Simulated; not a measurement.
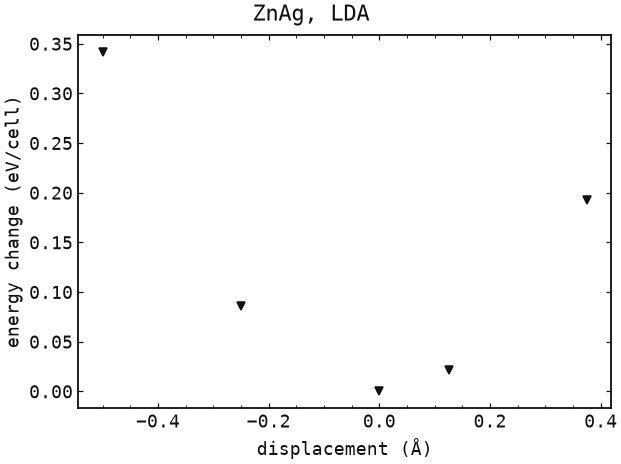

The picture above shows the energy change against displacement for ZnAg, space group Pm-3m (No. 221).

Starting cell:
```yaml
crystal:
  lattice:
    - [3.15600, 0.00000, 0.00000]
    - [0.00000, 3.15600, 0.00000]
    - [0.00000, 0.00000, 3.15600]
  atoms:
    - { symbol: Zn, position: [0.50000, 0.50000, 0.50000] }
    - { symbol: Ag, position: [0.00000, 0.00000, 0.00000] }
```

Calculation: all atoms of one element of a crystal moved along a line, all else fixed, by plane-wave density functional theory with PAW datasets, free energies less that of the undisturbed cell; scalar-relativistic. Level: LDA, no spin polarisation.

```tsv
setting	value
wave cutoff	420 eV
k mesh	16×16×16
occupations	Gaussian
smearing width	0.15 eV
k shift	(0, 0, 0) (mesh steps)
start	as given
moved element	Ag
direction	(0, 0, 1) (Cartesian unit vector)
```

**Is the given structure stable along this path?**

Yes: the energy rises on both sides of the starting structure, which is therefore a minimum along this path.

Note: reference crystal is not relaxed.

Time and hardware: 5 of the runs behind this (LDA single point; inputs of 2 atoms) needed 6.9 to 31 s of wall time each (median 28 s), on one thread (processor not recorded). Launch command: `dft run input.yaml --threads 1 --pin off --max-ram 1228MiB --backend cpu --events-out ev --progress --plain --runs-dir out`. The program was a development build.
